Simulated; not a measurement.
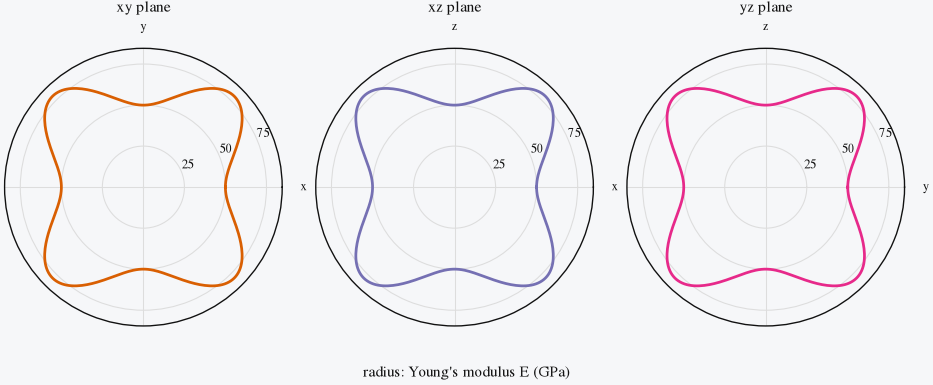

The picture above shows the Young's modulus as a function of direction in the xy, xz and yz planes.

Calculation: all-electron LAPW DFT, no spin polarisation; elastic constants in Voigt order on the axes of the given cell. Level: PBEsol.

For which of these solids was it computed?
A. MgO, Fm-3m (No. 225), 9.2 Å³/atom
B. BeTe, F-43m (No. 216), 21.3 Å³/atom
C. ZnSe, F-43m (No. 216), 22.8 Å³/atom

Answer. C, ZnSe: E along x, y, z: 50, 50, 50 GPa. The others give: MgO, E along x, y, z: 270, 270, 270 GPa; BeTe, E along x, y, z: 80.5, 80.5, 80.5 GPa.

Time and hardware: 3 timed runs behind this (PBEsol elastic-constant) took 22 s to 5.4 min of wall time each, on one thread of Arm Neoverse V2 or Intel Xeon at 2.5 GHz (Skylake/Cascade Lake). Shared hosts; development build.
